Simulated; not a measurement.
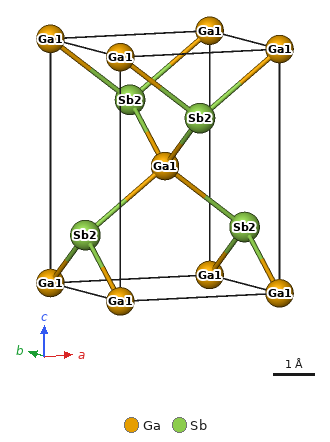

Fig. 1: The input geometry of the first run (ball-and-stick view of the cell 2 times as large as that of the calculation, set on its symmetry axes, seen slightly off an axis; atoms are numbered from 1 in the order of the input). An atom can appear more than once, as a periodic image.

**GaSb: one change and its effect**

System: GaSb (Imm2, 2 atoms in the cell).
Method of the first run: DFT r2SCAN, scalar-relativistic, plane waves, PAW, no spin polarisation.

The structure derives from an entry of the Crystallography Open Database. Text and figures count atoms from 1; the logs count them from 0 in places.

### The input, the first run
```yaml
crystal:
  lattice:
    - [0.0, 3.0661484739, 3.0661484739]
    - [3.0661484739, 0.0, 3.0661484739]
    - [3.0661484739, 3.0661484739, 0.0]
  atoms:
    - { symbol: Ga, position: [0.0, 0.0, 0.0] }
    - { symbol: Sb, position: [0.7663071033, 0.7336928967, 0.7336928967] }
basis:
  ecutwfc: 500
kpoints:
  mp_grid: { grid: [10, 10, 10] }
hamiltonian:
  xc: r2scan
scf:
  occupations: { method: gaussian, width: 0.05 }
output:
  forces: true
  stress: true
  eigenvalues: true
```

Launched with:
```bash
dft run input.yaml --threads 1 --pin off --max-ram 2560MiB --backend cpu --events-out ev --progress --plain --runs-dir out
```

Hardware: 1 thread of Intel Xeon (Granite Rapids), 32 GiB of memory available, shared host.

### Output, shortened to warnings, some set-up lines, iterations and results (the first run)
```
Basis set: ecut = 500 eV, 1459 PW (Γ), exchange–correlation on 128×128×128 points (64 copies of the dense FFT grid, shifted against one another)
Symmetry: 4 space group operations
k-points: 171 of 1000 (time reversal used)
Initial density: superposition of atomic densities (neutral atoms: chi_scale 0, normalization atom), corrected by the library's trained network
[...]
SCF iter   1: F=—  HF=-10289.816929 eV  |F-HF|=—  |Δ(HF+E_count)|=         —  Δρ=7.61e-3  dr2=1.44e-2  dr2_τ=3.17e-3  ethr=1.77e-3  ⟨swp⟩=6.0  Hψ=16085  notcnv=0
SCF iter   2: F=—  HF=-10289.824677 eV  |F-HF|=—  |Δ(HF+E_count)|=   7.75e-3  Δρ=2.01e-3  dr2=1.98e-3  dr2_τ=3.82e-5  ethr=5.15e-5  ⟨swp⟩=2.0  Hψ=6671  notcnv=0
SCF iter   3: F=—  HF=-10289.824027 eV  |F-HF|=—  |Δ(HF+E_count)|=   6.50e-4  Δρ=1.61e-3  dr2=4.96e-4  dr2_τ=7.21e-6  ethr=7.08e-6  ⟨swp⟩=2.0  Hψ=4688  notcnv=0
SCF iter   4: F=—  HF=-10289.824249 eV  |F-HF|=—  |Δ(HF+E_count)|=   2.22e-4  Δρ=2.75e-4  dr2=1.58e-5  dr2_τ=5.71e-7  ethr=1.77e-6  ⟨swp⟩=2.8  Hψ=3864  notcnv=0
SCF iter   5: F=—  HF=-10289.824248 eV  |F-HF|=—  |Δ(HF+E_count)|=   9.21e-7  Δρ=2.82e-5  dr2=6.03e-7  dr2_τ=6.25e-9  ethr=5.65e-8  ⟨swp⟩=3.0  Hψ=5416  notcnv=0
SCF iter   6: F=-10289.824248 eV  HF=-10289.824248 eV  |F-HF|=4.39e-9  |Δ(HF+E_count)|=   1.30e-7  Δρ=6.99e-6  dr2=1.65e-8  dr2_τ=5.08e-10  ethr=3.57e-10  ⟨swp⟩=6.9  Hψ=15278 …
SCF 1 converged in 6 iterations: F = -10289.824248 eV  dr2 = 1.65e-8
SCF converged after 6 iterations
Free energy (F): -10289.824248 eV
Harris-Foulkes:  -10289.824248 eV  (|F-HF|=4.39e-9)
Internal energy: -10289.824236 eV  (E = F + TS)
E sigma→0 (E₀):  -10289.824242 eV
Entropy (-TS):   -0.000012 eV (-0.006 meV/atom)
Fermi energy:    7.782944 eV
--- Per-component energies (eV) ---
  E_band       = -282.012271
  E_kinetic    = 321.415087
  E_local      = -3928.028914  (includes V_loc(G=0)·N_el)
  E_nonlocal   = 790.201962
  E_hartree    = 1809.528347
  E_xc         = -189.251529
  E_vxc        = -161.661022  (∫ρ·V_xc dr)
  E_paw        = -6606.454215  (= ΣΔE_a)
  E_vpaw       = -933.056791  (= ΣTr[D̂ρ^β])
  E_aug_tail   = -0.000037  (compensation charges beyond the density's cutoff)
  E_vtau       = 10.067515  (kinetic-family band-sum trace: ∫τ·v_τ [+ j·A + Jᵃ·Aᵃ] dr)
  E_ewald      = -2487.087904
  E_core_change = -0.147033  (= ΣΔE_core)
  E_smearing   = -0.000012  (= −TS)
  E_closure    = -0.000000  (closes the sum)
  Σ components = -10289.824248   (vs F -10289.824248, Δ=0.00e0)
--- Forces (eV/Å), atoms counted from 1 ---
  atom   1  Ga    -0.80623572     0.00000000     0.00000000
  atom   2  Sb     0.80621261    -0.00000000     0.00000000
  max |Σ_I F_I| component: 2.31e-5 eV/Å
--- Stress (GPa, compression-positive) ---
        0.030119       0.000000      -0.000000
        0.000000       0.284725      -1.889742
       -0.000000      -1.889742       0.284725
  P = ⅓ Tr σ = 0.1999 GPa (1.999 kbar)
```

The second run used a changed input.

### The two runs side by side

| quantity | the first run | the second run |
| --- | --- | --- |
| outcome | converged | converged |
| free energy per atom (eV) | −5144.9121 | −5144.8525 |
| gap on the mesh (eV) | 0.12 | 0.00 |
| pressure (GPa) | 0.20 | 0.81 |
| largest force (eV/Å) | 0.806 | 1.571 |
| SCF iterations | 6 | 7 |
| irreducible k-points | 171 | 171 |
| plane waves at Γ | 1459 | 1459 |
| wall time (shared host) | 18 s | 22 s |

Which change of the input explains these differences?

The change (lines with − go, lines with + come):
```diff
-    - { symbol: Sb, position: [0.7663071033, 0.7336928967, 0.7336928967] }
+    - { symbol: Sb, position: [0.7826142067, 0.7173857933, 0.7173857933] }
```

With the same functional and potentials, the second run lies 59.7 meV per atom higher. The gap of 0.12 eV on the mesh closes. The pressure goes from 0.20 to 0.81 GPa. The largest force goes from 0.806 to 1.571 eV/Å. The SCF takes 7 iterations against 6.

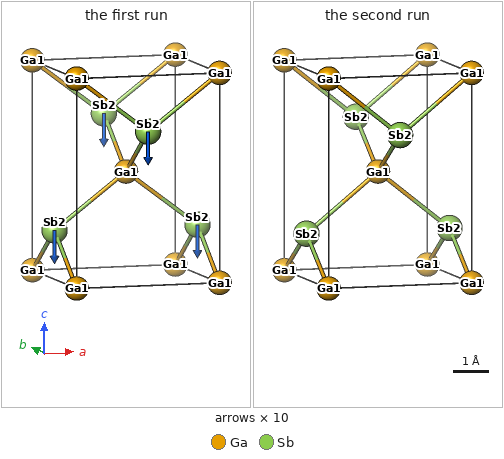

Fig. 2: The two input geometries at one scale (ball-and-stick view of the cell 2 times as large as that of the calculation, set on its symmetry axes, seen slightly off an axis). The blue arrows on the first give the shifts of the atoms relative to the cell, magnified 10 times. The atom that moves furthest is Sb2 (0.10 Å). Ga stays in place. The cell doesn't change. Among the contacts that change: Ga1–Sb2 2.714 → 2.776 Å.

### Output, shortened to warnings, some set-up lines, iterations and results (the second run)
```
Basis set: ecut = 500 eV, 1459 PW (Γ), exchange–correlation on 128×128×128 points (64 copies of the dense FFT grid, shifted against one another)
Symmetry: 4 space group operations
k-points: 171 of 1000 (time reversal used)
Initial density: superposition of atomic densities (neutral atoms: chi_scale 0, normalization atom), corrected by the library's trained network
[...]
SCF iter   1: F=—  HF=-10289.697414 eV  |F-HF|=—  |Δ(HF+E_count)|=         —  Δρ=7.62e-3  dr2=1.39e-2  dr2_τ=3.29e-3  ethr=1.77e-3  ⟨swp⟩=6.1  Hψ=16205  notcnv=0
SCF iter   2: F=—  HF=-10289.705107 eV  |F-HF|=—  |Δ(HF+E_count)|=   7.69e-3  Δρ=2.47e-3  dr2=1.45e-3  dr2_τ=4.15e-5  ethr=4.96e-5  ⟨swp⟩=2.0  Hψ=6669  notcnv=0
SCF iter   3: F=—  HF=-10289.704879 eV  |F-HF|=—  |Δ(HF+E_count)|=   2.28e-4  Δρ=1.64e-3  dr2=5.41e-4  dr2_τ=6.30e-6  ethr=5.17e-6  ⟨swp⟩=2.0  Hψ=3952  notcnv=0
SCF iter   4: F=—  HF=-10289.704936 eV  |F-HF|=—  |Δ(HF+E_count)|=   5.65e-5  Δρ=6.53e-4  dr2=1.29e-4  dr2_τ=1.57e-6  ethr=1.93e-6  ⟨swp⟩=1.3  Hψ=3132  notcnv=0
SCF iter   5: F=—  HF=-10289.704923 eV  |F-HF|=—  |Δ(HF+E_count)|=   1.28e-5  Δρ=1.50e-4  dr2=6.92e-6  dr2_τ=8.17e-8  ethr=4.62e-7  ⟨swp⟩=2.0  Hψ=3461  notcnv=0
SCF iter   6: F=—  HF=-10289.704922 eV  |F-HF|=—  |Δ(HF+E_count)|=   5.03e-7  Δρ=1.97e-5  dr2=1.85e-7  dr2_τ=1.37e-9  ethr=2.47e-8  ⟨swp⟩=2.3  Hψ=4051  notcnv=0
SCF iter   7: F=-10289.704922 eV  HF=-10289.704922 eV  |F-HF|=1.66e-9  |Δ(HF+E_count)|=   3.23e-8  Δρ=1.83e-6  dr2=1.30e-9  dr2_τ=3.21e-11  ethr=3.57e-10  ⟨swp⟩=6.5  Hψ=14825 …
SCF 1 converged in 7 iterations: F = -10289.704922 eV  dr2 = 1.30e-9
SCF converged after 7 iterations
Free energy (F): -10289.704922 eV
Harris-Foulkes:  -10289.704922 eV  (|F-HF|=1.66e-9)
Internal energy: -10289.704829 eV  (E = F + TS)
E sigma→0 (E₀):  -10289.704876 eV
Entropy (-TS):   -0.000093 eV (-0.047 meV/atom)
Fermi energy:    7.842604 eV
--- Per-component energies (eV) ---
  E_band       = -282.657243
  E_kinetic    = 321.558827
  E_local      = -3933.222371  (includes V_loc(G=0)·N_el)
  E_nonlocal   = 790.133709
  E_hartree    = 1811.674922
  E_xc         = -189.321826
  E_vxc        = -161.763166  (∫ρ·V_xc dr)
  E_paw        = -6606.305240  (= ΣΔE_a)
  E_vpaw       = -932.793688  (= ΣTr[D̂ρ^β])
  E_aug_tail   = -0.000037  (compensation charges beyond the density's cutoff)
  E_vtau       = 10.079884  (kinetic-family band-sum trace: ∫τ·v_τ [+ j·A + Jᵃ·Aᵃ] dr)
  E_ewald      = -2484.075780
  E_core_change = -0.147033  (= ΣΔE_core)
  E_smearing   = -0.000093  (= −TS)
  E_closure    = -0.000000  (closes the sum)
  Σ components = -10289.704922   (vs F -10289.704922, Δ=0.00e0)
--- Forces (eV/Å), atoms counted from 1 ---
  atom   1  Ga    -1.57075057     0.00000000    -0.00000000
  atom   2  Sb     1.57074834    -0.00000000    -0.00000000
  max |Σ_I F_I| component: 2.23e-6 eV/Å
--- Stress (GPa, compression-positive) ---
        0.151925       0.000000      -0.000000
        0.000000       1.142853      -3.832020
       -0.000000      -3.832020       1.142853
  P = ⅓ Tr σ = 0.8125 GPa (8.125 kbar)
```
